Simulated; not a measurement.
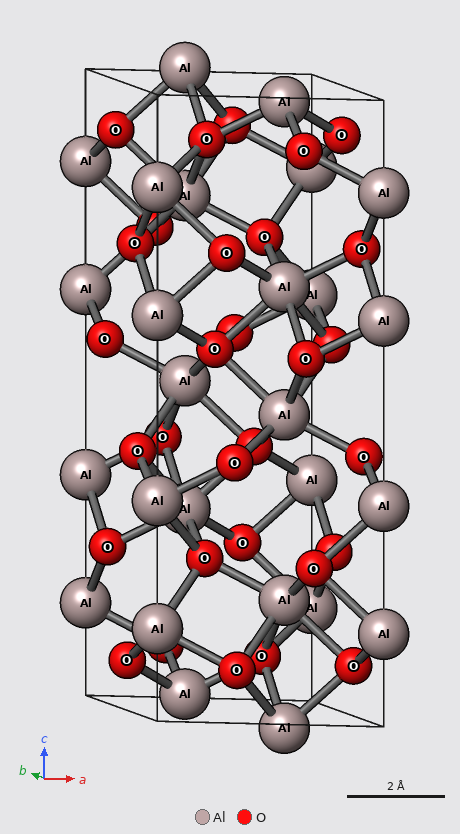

The figure gives a ball-and-stick picture of the atoms, viewed slightly off an axis. One conventional unit cell is framed, with atoms on its boundary repeated. Cell: a = 4.78 Å, b = 4.78 Å, c = 13.05 Å, α = 90.00°, β = 90.00°, γ = 120.00°.

Where the cell comes from: a structure as deposited in the Crystallography Open Database, scaled to 101.4 % of the listed volume. No relaxation was applied. A calculation with the program used it as input.

> Notes on the structure:

Its composition is Al$_{2}$O$_{3}$. The lattice is rhombohedral (trigonal R) and the space group R-3c (No. 167). The arrangement is known as corundum. Counting shared atoms by their share gives 12 Al, 18 O, or 30 atoms. Al is coordinated by six O in a distorted octahedral arrangement at about 1.9 to 2.0 Å. About every O there are four Al at about 1.9 to 2.0 Å. The bonds build a three-dimensional framework.

The calculation used DFT, PAW plane waves, PBEsol, with wavefunction cutoff 420 eV, k-points about 0.23 Å⁻¹ apart, Gaussian smearing of 0.063 eV, no spin polarisation.

> Does it come out as a metal, or with a gap?

An insulator at this level, with a gap of 5.95 eV on the k-mesh.

> State the Bader charges by element.

Al +2.54 e; O -1.70 e.

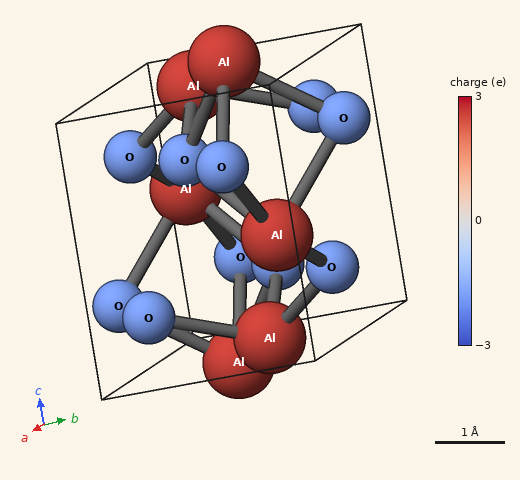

The atoms coloured by those charges. The run's cell of 10 atoms is drawn in a reduced setting, so axes and origin can differ from the first picture.

> Is the structure in equilibrium?

No. The largest force is 0.03 eV/Å, on O. The pressure is -1.6 GPa, so the cell would contract.

Run time: the run behind this (10 atoms in its input) took 2.4 min of wall time on one thread (processor not recorded). The program was a development build.
